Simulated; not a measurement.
Input of the run:

```yaml
crystal:
  lattice:
    - [0.0, 2.223, 2.223]
    - [2.223, 0.0, 2.223]
    - [2.223, 2.223, 0.0]
  atoms:
    - { symbol: Ta, position: [0.0, 0.0, 0.0] }
    - { symbol: C, position: [0.5, 0.5, 0.5] }
hamiltonian:
  xc: pbe
  pseudopotentials: { kind: paw }
kpoints:
  mp_grid: { grid: [10, 10, 10] }
  band_path:
    path:
      - [[0.0, 0.0, 0.0], [0.5, 0.0, 0.5], [0.5, 0.25, 0.75], [0.375, 0.375, 0.75], [0.0, 0.0, 0.0], [0.5, 0.5, 0.5], [0.625, 0.25, 0.625], [0.5, 0.25, 0.75], [0.5, 0.5, 0.5], [0.375, 0.375, 0.75]]
      - [[0.625, 0.25, 0.625], [0.5, 0.0, 0.5]]
    npoints: 14
scf:
  occupations: { method: fermi_dirac, width: 0.05 }
  n_extra_bands: 6
output:
  forces: true
  stress: true
  eigenvalues: true
  fatbands: false
```

System: rocksalt TaC, space group Fm-3m, 2 atoms in the primitive cell.

Computed with an electronic-structure code: PBE, built-in PAW, no spin polarisation, no spin-orbit coupling, 10×10×10 k mesh, 420 eV cutoff, Fermi-Dirac smearing of 0.05 eV.

What does the calculation give for the electronic structure? The path is Γ–X–W–K–Γ–L–U–W–L–K|U–X.

A metal: 3 bands cross the Fermi level along this path. Bands cross the Fermi level on Γ–X, X–W, W–K, K–Γ, Γ–L, L–U, U–W and L–K, and not on W–L and U–X. At Γ the nearest levels lie 0.45 eV below and 0.72 eV above the Fermi level.

Spin-orbit coupling is left out, which matters for Ta. The cell is at 7 GPa in this functional.

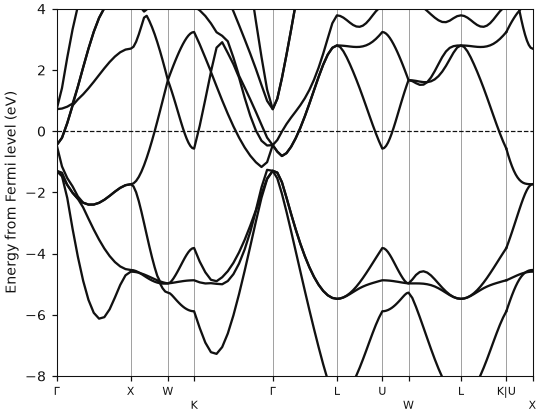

Band structure. Energies are counted from the Fermi level.

The PBE band structure behind this (2 atoms in its input) took 1.3 s of wall time on 2 threads of Arm Neoverse V1, with a peak memory of 0.27 GiB. Command: `dft run input.yaml --threads 2 --pin off --max-ram 5632MiB --backend cpu --events-out ev --progress --plain --runs-dir out`. The host was shared with other jobs. The program was a development build.
